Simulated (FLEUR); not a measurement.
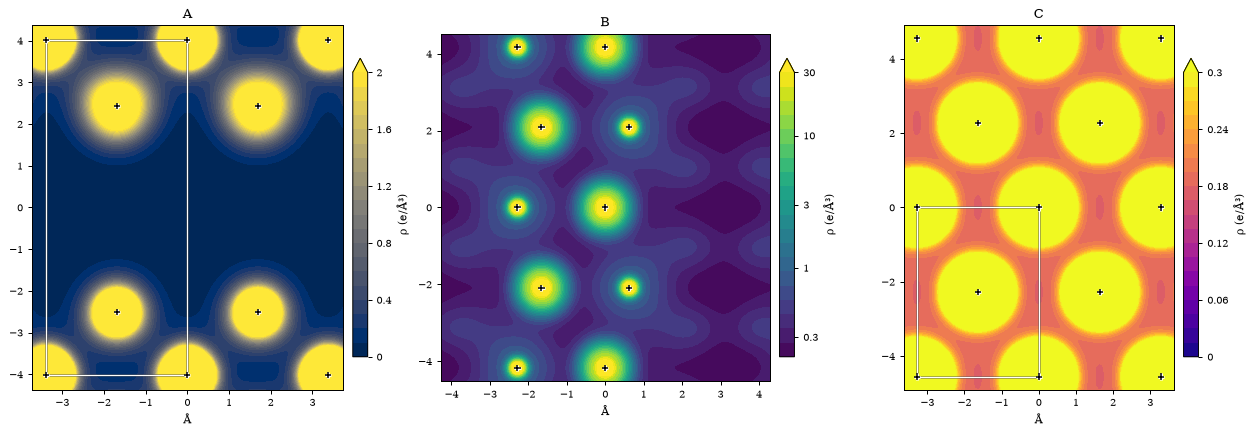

The total electron density of 3 systems, each on a plane through atoms (crosses mark nuclei in the plane).

Method: Kohn-Sham DFT of a periodic cell, PBEsol, all-electron (FLEUR MaX-R8.1 (later development tree)).

System 1: Ti, the (011) plane of the conventional cell. Space group I4/mmm; changed on purpose from its base cell (strain component 3 = -0.04).

```
CELL_PARAMETERS angstrom
3.28200 0.00000 0.00000
0.00000 3.28200 0.00000
0.00000 0.00000 3.15072
ATOMIC_POSITIONS crystal
Ti 0.00000 0.00000 0.00000
Ti 0.50000 0.50000 0.50000
```

System 2: TiClO, the (010) plane of the conventional cell. Space group Pmmn; not relaxed (largest force 1.8 eV/Å).

```
Ti Cl O
1.0
     3.38000    0.00000    0.00000
     0.00000    3.79000    0.00000
     0.00000    0.00000    8.03000
Ti Cl O
2 2 2
Direct
  0.50000 0.00000 0.87800
  0.00000 0.50000 0.12200
  0.00000 0.00000 0.68000
  0.50000 0.50000 0.32000
  0.00000 0.00000 0.06500
  0.50000 0.50000 0.93500
```

System 3: CrB, the (101) plane of the conventional cell. Space group Cmcm; spin-polarised.

```
Cr B
1.0
     2.96900    0.00000    0.00000
     0.00000    7.85800    0.00000
     0.00000    0.00000    2.93200
Cr B
4 4
Direct
  0.00000 0.85550 0.75000
  0.50000 0.35550 0.75000
  0.00000 0.14450 0.25000
  0.50000 0.64450 0.25000
  0.00000 0.56500 0.75000
  0.50000 0.06500 0.75000
  0.00000 0.43500 0.25000
  0.50000 0.93500 0.25000
```

Q: Which map belongs to which system?

A: Panel A is system 2, TiClO: the plane holds Ti, Cl and O. Ti–Cl (2.32 Å): ρ is about 0.52 e/Å³ halfway. Panel B is system 3, CrB: the plane holds Cr and B. Cr–B (2.18 Å): the density is about 0.49 e/Å³ at the midpoint. Panel C is system 1, Ti: the plane holds Ti. Ti–Ti (2.80 Å): the density is about 0.2 e/Å³ at the midpoint.

Timing: 3 timed runs behind this (PBEsol single point) took 69 s to 32 min of wall time each, on 1 to 4 threads or MPI ranks of various Arm Neoverse and Intel Xeon processors. Launch command of the longest: `inpgen -f crystal.txt -profile fastHighL; fleur_MPI`. The hosts were shared with other jobs, which can slow a run.
